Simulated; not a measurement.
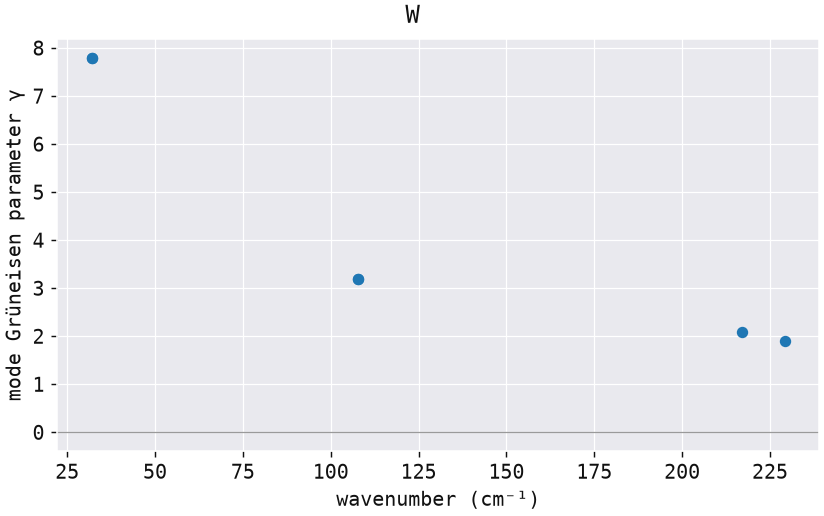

Plotted: mode Grüneisen parameters against frequency for W, space group Fm-3m (No. 225).

Structure:
```
CELL_PARAMETERS angstrom
0.00000 1.99996 1.99996
1.99996 0.00000 1.99996
1.99996 1.99996 0.00000
ATOMIC_POSITIONS crystal
W 0.00000 0.00000 0.00000
```

How it was computed, with an electronic-structure code: mode Grüneisen parameters, minus d ln(frequency) over d ln(volume), from cells at 0.98 and 1.02 times the rest volume with shape and atoms relaxed, modes matched by rank; plane waves with PAW datasets, Γ-centred k mesh. Level: PBEsol, no spin polarisation.

wave cutoff 420 eV; k mesh 20×20×20; occupations Fermi–Dirac; smearing width 0.15 eV; phonon method linear response; q mesh 2×2×2.

**What range do the mode Grüneisen parameters cover, and does any mode soften under pressure?**

They run from 1.91 to 7.79; none is negative, so every mode shown stiffens under compression.

Keep in mind: levels loosely converged; metal sensitive to the k mesh; vibrations at or below zero.

The computed values:

```csv
at,frequency (cm⁻¹),γ
(0 0 -0.5),32.0,7.79
(0 0 -0.5),32.0,7.79
(0 0 -0.5),229.2,1.91
(0 -0.5 -0.5),107.7,3.20
(0 -0.5 -0.5),107.7,3.20
(0 -0.5 -0.5),217.0,2.09
```

Wall-clock times: PBEsol single point (2 runs), 2.5 to 3.6 s each; PBEsol cell relaxation, 12 s; PBEsol phonon run (3 runs), 78 to 80 s each. They ran on one thread of Intel Xeon Platinum 8259CL (Skylake/Cascade Lake). The times give a sense of scale, and aren't a controlled comparison. The hosts were shared, and the program was a development build.
